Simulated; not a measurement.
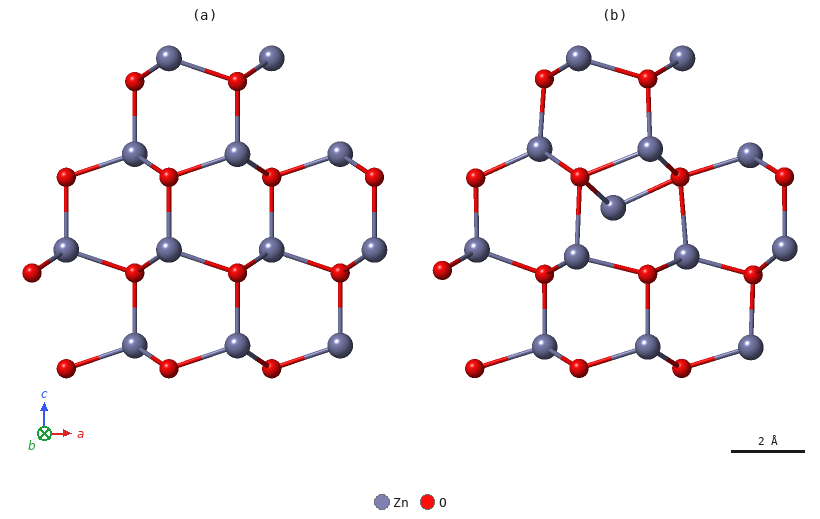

Left: perfect ZnO. Right: the same region with one point defect, after relaxing the atoms in a supercell of 36 sites. Style: ball-and-stick. Shown: the atoms within 5.4 Å of one point, in a slice 5.0 Å thick across the line of sight, along the b axis.

The calculation used an electronic-structure code, DFT PBE, scalar-relativistic, plane waves, PAW. Set-up: plane-wave cutoff 420 eV; k-point mesh 2 × 2 × 2; occupations gaussian; smearing width 0.01 eV; mesh shifted by (0.5, 0.5, 0.5); no spin polarisation. The cell is small and the k-mesh coarse, so the numbers are rough. The axes drawn are those of the host's conventional cell.

What kind of defect was made?

Answer. An extra zinc atom is put between the host's atoms (an interstitial).

The charge state of the cell is 0.

What does the relaxation do around it?

Answer. The Zn atom starts with 3 Zn at 1.91 Å, 3 O at 1.94 Å around its place and ends with 3 O at 2.03 Å, 3 Zn at 2.44 Å. Of the host's atoms, a zinc atom moves furthest from its site, by 0.23 Å. The Zn atom itself moves about 1.41 Å from where it was put, the exact value depending on how a shift of the host is counted.

Wall times, where recorded: PBE single point (36 atoms), 4.3 s on 4 threads of Intel Xeon 6975P-C (Granite Rapids); PBE relaxation (37 atoms), 5 min on 4 threads of Arm Neoverse V2. The times give a sense of scale, and aren't a controlled comparison. The machines were shared, so the times are rough. The program was a development build.
